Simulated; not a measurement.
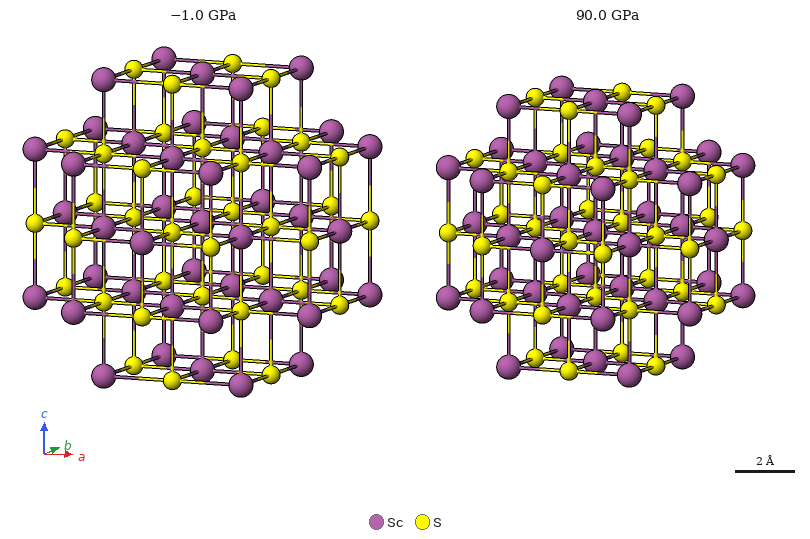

Crystalline ScS (set up in Fm-3m), relaxed (cell and atoms) at several target pressures. The picture shows the first and the last member. The picture is a ball-and-stick view of the conventional cell (4 times the calculation's cell), seen slightly off an axis. Lengths and directions refer to the drawn axes.

Computed with an electronic-structure code: DFT PBEsol, scalar-relativistic, plane waves, PAW. Set-up: plane-wave cutoff 420 eV; k-point mesh 14 × 14 × 14 at −1.0 to 25.0, 16 × 16 × 16 at 50.0 and 90.0 GPa; occupations gaussian; smearing width 0.1 eV; no spin polarisation; cell and atoms relaxed; force threshold 0.008 eV/Å.

```json
{"pressure (GPa)": "−1.0", "volume (Å³/atom)": "17.214", "a (Å)": "5.164"}
{"pressure (GPa)": "0.0", "volume (Å³/atom)": "17.046", "a (Å)": "5.147"}
{"pressure (GPa)": "1.0", "volume (Å³/atom)": "16.896", "a (Å)": "5.132"}
{"pressure (GPa)": "4.0", "volume (Å³/atom)": "?", "a (Å)": "?"}
{"pressure (GPa)": "12.0", "volume (Å³/atom)": "15.582", "a (Å)": "4.995"}
{"pressure (GPa)": "25.0", "volume (Å³/atom)": "14.504", "a (Å)": "4.877"}
{"pressure (GPa)": "50.0", "volume (Å³/atom)": "13.113", "a (Å)": "4.716"}
{"pressure (GPa)": "90.0", "volume (Å³/atom)": "11.708", "a (Å)": "4.541"}
```

> One row is withheld. What does the calculation give there?

Murnaghan's form V = V₀(1 + B′P/B₀)^(−1/B′), with V₀ = 17.046 Å³ from the row at zero pressure, fits the other rows with B₀ = 114 GPa and B′ = 3.56 (largest miss 0.025 Å³). At 4.0 GPa it gives 17.046 × (1 + 3.56 × 4.0/114)^(−1/3.56) = 16.492 Å³ per atom. The calculation gives 16.471 Å³/atom (a = 5.089 Å). The estimate is 0.021 Å³/atom too high. From the first member to the last: Sc–Sc 3.652 → 3.211 Å, S–Sc 2.582 → 2.271 Å.

The whole series:

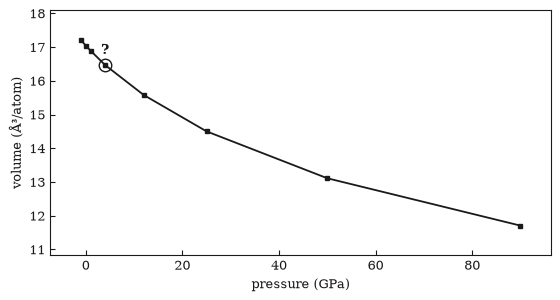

Cost: 8 of the runs behind this (inputs of 2 atoms) took 8.9 to 22 s of wall time each (median 13 s), on one thread of Intel Xeon Platinum 8259CL (Skylake/Cascade Lake), where recorded. For example: PBEsol cell relaxation, 15 s. Launch command of the longest: `dft run input.yaml --threads 1 --pin off --max-ram 1331MiB --backend cpu --events-out ev --progress --plain --runs-dir out`. Some hosts were shared, so the times are rough. The program was a development build.
